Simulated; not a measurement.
**Al3Cu2: single-point calculation**

System: Al3Cu2 (P-1, 5 atoms in the cell).
Method: DFT PBE, scalar-relativistic, plane waves, PAW, PAW set soft_1, no spin polarisation.

The structure derives from a Materials Project entry. Figures and captions count atoms from 1; the log counts them from 0 in places.

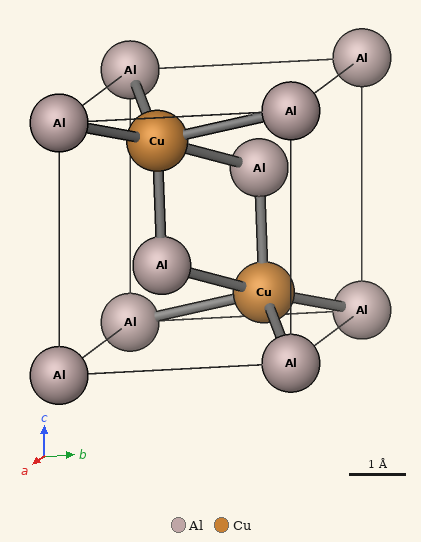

**Figure 1.** The structure as given in the input (ball-and-stick view of the cell of the calculation, set on other vectors, seen slightly off an axis). An atom can appear more than once, as a periodic image.

## Input file
```yaml
crystal:
  lattice:
    - [4.2876909808, 0.0, 0.0]
    - [-2.1438454904, 3.7132493129, 0.0]
    - [0.0, 0.0, 4.6872194843]
  atoms:
    - { symbol: Al, position: [0.0, 0.0, 0.0] }
    - { symbol: Al, position: [0.3447737892, 0.6666666667, 0.3512231722] }
    - { symbol: Al, position: [0.6552262108, 0.3333333333, 0.6487768278] }
    - { symbol: Cu, position: [0.3153981556, 0.6666666667, 0.8402404613] }
    - { symbol: Cu, position: [0.6846018444, 0.3333333333, 0.1597595387] }
basis:
  ecutwfc: 520.0
kpoints:
  mp_grid: { grid: [12, 12, 8] }
hamiltonian:
  xc: pbe
  pseudopotentials: { kind: paw, paw: { folder: soft_1 } }
scf:
  occupations: { method: gaussian, width: 0.15 }
output:
  forces: true
  stress: true
  eigenvalues: true
  write_density: true
  write_potential: true
  elf: true
  volumetric_format: npy
```

Machine: 4 threads of Arm Neoverse N1, 98 GiB of memory available, shared host.

Run as:
```bash
dft run input.yaml --threads 4 --pin off --max-ram 8192MiB --backend cpu --events-out ev --progress --plain --runs-dir out
```

## Log
```
Engine: dft, aarch64-unknown-linux-gnu
Pseudopotentials: kind: paw
Pseudopotential: Al, paw, valence charge 3, recommended cutoff 420 eV (normal), [file]
Pseudopotential: Cu, paw, valence charge 19, recommended cutoff 420 eV (normal), [file]
Functional definition: PBE
  parameter kappa = 0.804
  parameter beta = 0.06672455060314922
  exchange = pbe_x(kappa = kappa, mu = beta*pi^2/3)
  correlation = pbe_c(beta = beta)
Crystal: 5 atoms, lattice volume = 74.626 Å³
Basis set: ecut = 520 eV, 2003 PW (Γ), exchange–correlation on 64×64×72 points (8 copies of the dense FFT grid, shifted against one another)
Bands: 29, of which v1, the nominal top of the filled ones, is band 24 counted from 1 (23 counted from 0)
Symmetry: 2 space group operations
Space group: P-1 (ITA 2), of the structure as read, at distance tolerance 4.2e-5 Å
k-points: 580 of 1152
Non-local potential: Al, projectors of the file, l = 0: 2, l = 1: 2, l = 2: 1
Non-local potential: Cu, projectors of the file, l = 0: 3, l = 1: 2, l = 2: 3, l = 3: 1
PAW form: soft (Blöchl's): semilocal exchange-correlation on the pseudo side does not see the compensation charge
PAW one-centre angular grid: Al, 110 points (default); XC on 64 Gauss nodes
PAW one-centre angular grid: Cu, 590 points (default); XC on 64 Gauss nodes
Initial density: superposition of atomic densities (chi_scale 0.1, normalization cell, long waves kept (reshape's long-wave potential 0.00 eV rms))
Initial wavefunctions: pseudopotential atomic-orbital guess
Functional: x = pbe(κ = 0.804, μ = 0.2195149727645171), c = pbe(β = 0.06672455060314922)
SCF iter   1: F=—  HF=-14869.158899 eV  |F-HF|=—  |Δ(HF+E_count)|=         —  Δρ=3.20e-1  dr2=5.34e1  ethr=3.10e-3  ⟨swp⟩=6.3  Hψ=73334  notcnv=0
preconditioner: auto → Kerker (q_TF=auto, 2.526 Å⁻¹)  [metal: Δε(μ)=0.001 eV  Ē_g=6.297 eV  σ=0.150 eV  W_gap=0.00  n_scr=20 (ndim 8)  ℏωp=23.9 eV  f_vac=0.000  D(μ)=2.14/eV (n_scr^D=20)]
SCF iter   2: F=—  HF=-14864.367433 eV  |F-HF|=—  |Δ(HF+E_count)|=    4.79e0  Δρ=9.45e-2  dr2=5.88e0  ethr=3.10e-3  ⟨swp⟩=2.6  Hψ=38293  notcnv=0  defer=416
SCF iter   3: F=—  HF=-14863.565803 eV  |F-HF|=—  |Δ(HF+E_count)|=   8.02e-1  Δρ=4.95e-2  dr2=1.75e0  ethr=3.10e-3  ⟨swp⟩=2.0  Hψ=23979  notcnv=0  defer=460
SCF iter   4: F=—  HF=-14863.350195 eV  |F-HF|=—  |Δ(HF+E_count)|=   2.16e-1  Δρ=1.11e-2  dr2=1.38e-1  ethr=3.10e-3  ⟨swp⟩=2.6  Hψ=25128  notcnv=0  defer=460
SCF iter   5: F=—  HF=-14863.347137 eV  |F-HF|=—  |Δ(HF+E_count)|=   3.06e-3  Δρ=2.52e-3  dr2=3.13e-3  ethr=2.93e-4  ⟨swp⟩=2.0  Hψ=30905  notcnv=0  defer=473
SCF iter   6: F=—  HF=-14863.347692 eV  |F-HF|=—  |Δ(HF+E_count)|=   5.55e-4  Δρ=5.13e-4  dr2=2.02e-4  ethr=6.66e-6  ⟨swp⟩=2.2  Hψ=28571  notcnv=0  defer=473
SCF iter   7: F=—  HF=-14863.347638 eV  |F-HF|=—  |Δ(HF+E_count)|=   5.33e-5  Δρ=1.09e-4  dr2=2.13e-5  ethr=4.30e-7  ⟨swp⟩=2.0  Hψ=28692  notcnv=0  defer=473
SCF iter   8: F=—  HF=-14863.347657 eV  |F-HF|=—  |Δ(HF+E_count)|=   1.88e-5  Δρ=6.17e-5  dr2=3.16e-6  ethr=4.52e-8  ⟨swp⟩=2.7  Hψ=25265  notcnv=0  defer=473
SCF iter   9: F=-14863.347657 eV  HF=-14863.347657 eV  |F-HF|=1.12e-8  |Δ(HF+E_count)|=   2.58e-7  Δρ=7.18e-6  dr2=8.36e-8  ethr=2.13e-10  ⟨swp⟩=11.1  Hψ=125094  notcnv=0
the search or the solves at the SCF's close seem to have found levels that the self-consistency loop had missed (the run counts 1). By its estimate they hold under 1e-12 electrons; where the run keeps them, the occupations were computed again with them
SCF 1 converged in 9 iterations: F = -14863.347657 eV  dr2 = 8.36e-8
  greatest PAW one-centre occupation: 0.999 electrons in one spin orbital (limit 2), on the Cu atom at site 4 (counted from 0), in its partial waves of l = 0
SCF converged after 9 iterations
Free energy (F): -14863.347657 eV
Harris-Foulkes:  -14863.347657 eV  (|F-HF|=1.12e-8)
Internal energy: -14863.328417 eV  (E = F + TS)
E sigma→0 (E₀):  -14863.338037 eV
Entropy (-TS):   -0.019240 eV (-3.848 meV/atom)
Fermi energy:    10.764103 eV
--- Per-component energies (eV) ---
  E_band       = -951.991695
  E_kinetic    = 594.889566
  E_local      = -12555.320686  (includes V_loc(G=0)·N_el)
  E_nonlocal   = 1798.169812
  E_hartree    = 5479.902629
  E_xc         = -253.488198
  E_vxc        = -268.955493  (∫ρ·V_xc dr)
  E_paw        = -5031.071081  (= ΣΔE_a)
  E_vpaw       = -1480.591067  (= ΣTr[D̂ρ^β])
  E_aug_tail   = 0.000709  (compensation charges beyond the density's cutoff)
  E_ewald      = -4896.411169
  E_smearing   = -0.019240  (= −TS)
  E_closure    = 0.000000  (closes the sum)
  Σ components = -14863.347657   (vs F -14863.347657, Δ=0.00e0)
--- Forces (eV/Å), atoms counted from 1 ---
  atom   1  Al     0.00000000     0.00000000     0.00000000
  atom   2  Al     0.03546286     0.02012269    -0.15347370
  atom   3  Al    -0.03546286    -0.02012269     0.15347370
  atom   4  Cu     0.04580537    -0.00091471     0.50206764
  atom   5  Cu    -0.04580537     0.00091471    -0.50206764
  max |Σ_I F_I| component: 0.00e0 eV/Å
--- Stress (GPa, compression-positive) ---
       -3.639906      -0.795452       0.478645
       -0.795452      -4.331621      -0.043385
        0.478648      -0.043384      17.012793
  P = ⅓ Tr σ = 3.0138 GPa (30.138 kbar)
--- Band table (eV; the first three rows and the last of 580) ---
  k-point 0: bands = ["-103.4138", "-103.4126", "-60.8421", "-60.8375", "-60.7453", "-60.7419", "-60.7303", "-60.7218", "-0.2435", "4.7468", "5.3376", "5.6515", "5.6705", "5.9388", "5.9919", "6.4171", "6.4562", "6.7174", "6.7570", "7.5049", "7.6745", "9.9971", "10.1034", "11.4137", "11.6204", "12.2760", "12.6653", "15.6946", "16.3438"]
  k-point 1: bands = ["-103.4138", "-103.4126", "-60.8421", "-60.8375", "-60.7453", "-60.7419", "-60.7303", "-60.7218", "-0.1403", "4.3619", "5.3562", "5.6278", "5.6529", "5.9310", "5.9753", "6.4413", "6.4688", "6.7286", "6.7496", "6.7637", "8.9862", "10.1278", "10.2131", "11.4760", "11.6840", "12.3058", "12.7291", "15.3116", "15.3979"]
  k-point 2: bands = ["-103.4138", "-103.4126", "-60.8422", "-60.8376", "-60.7453", "-60.7419", "-60.7303", "-60.7218", "0.1637", "3.4613", "5.4158", "5.5766", "5.6150", "5.9038", "5.9385", "6.4115", "6.5277", "6.5399", "6.7468", "6.7655", "10.4305", "10.5125", "10.7209", "11.6501", "11.8673", "12.4134", "12.9032", "14.1181", "14.1764"]
  k-point 579: bands = ["-103.4136", "-103.4128", "-60.8418", "-60.8382", "-60.7444", "-60.7428", "-60.7302", "-60.7218", "3.4566", "3.6106", "3.9401", "4.4621", "5.5370", "5.9237", "5.9775", "6.1775", "6.2161", "6.4302", "6.6984", "6.7304", "6.8243", "7.4267", "8.9429", "10.5756", "11.1193", "11.1639", "17.1201", "17.4631", "17.9444"]
```

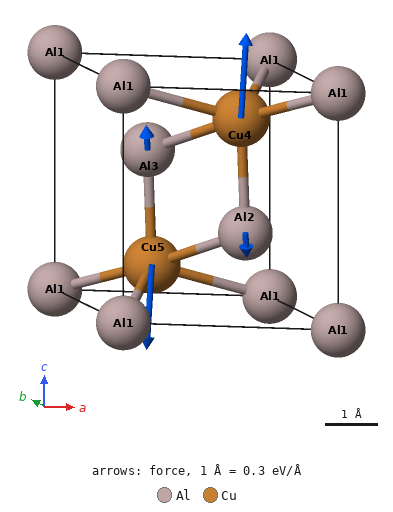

**Figure 2.** Forces on the atoms as blue arrows (ball-and-stick view of the cell of the calculation, set on other vectors, seen slightly off an axis; atoms are numbered from 1 in the order of the input). The largest act on Cu4, Cu5 (0.50 eV/Å); Al2, Al3 (0.16 eV/Å). The geometry is not a stationary point of this energy.

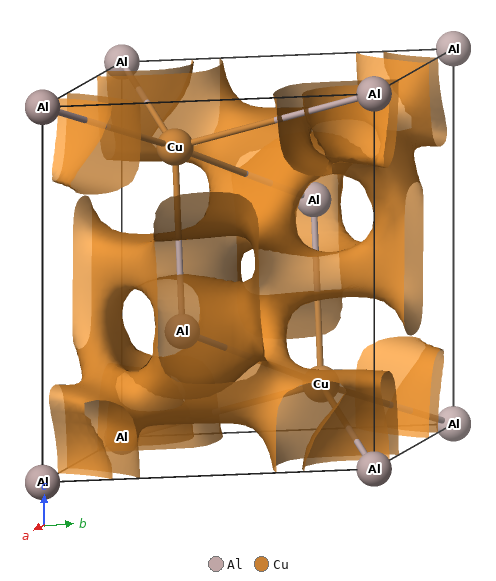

**Figure 3.** Isosurface of the electron localisation function at 0.5 (orange), seen slightly off an axis. Core shells and regions of very low density are left out. Sticks mark near contacts. The outline is the cell set on symmetry axes. Along the contacts the grid gives the following. Al–Cu (2.30 Å): the ELF peaks at about 0.75 between the atoms. Al–Cu (2.40 Å): the ELF peaks at about 0.60 between the atoms. The plotted fields are those of the smooth pseudo-waves, so they aren't physical inside the PAW spheres.

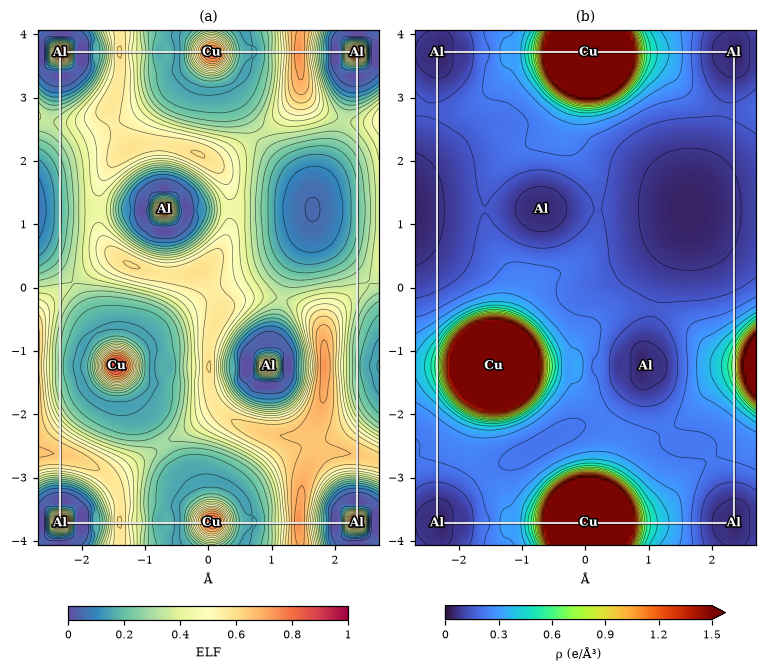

**Figure 4.** (a) ELF; (b) valence pseudo-density on the (110) plane of the conventional cell. Al–Cu (2.30 Å): the density is about 0.42 e/Å³ at the midpoint; the ELF peaks at about 0.75 between the atoms. Al–Cu (2.40 Å): ρ is about 0.3 e/Å³ halfway; the ELF peaks at about 0.60 between the atoms. Al–Cu (2.63 Å): ρ is about 0.26 e/Å³ halfway; the ELF peaks at about 0.65 between the atoms. Away from the nuclei the density in this plane falls to 0.04 e/Å³ at its lowest. The strong features right at Cu lie inside the PAW spheres (semicore, d or f shells) and say nothing about bonding.

## Key numbers

```json
{"quantity": "outcome", "value": "converged"}
{"quantity": "space group (tolerance 0.01 Å)", "value": "P-1 (2)"}
{"quantity": "electrons treated", "value": "47"}
{"quantity": "free energy", "value": "−14863.3477 eV"}
{"quantity": "Fermi energy", "value": "10.764 eV"}
{"quantity": "gap on the k-point mesh", "value": "none (metallic)"}
{"quantity": "pressure", "value": "3.01 GPa"}
{"quantity": "largest force (length of the vector)", "value": "0.504 eV/Å"}
{"quantity": "wall time", "value": "66 s (CPU time 4.3 min)"}
{"quantity": "peak memory", "value": "1.3 GiB"}
```
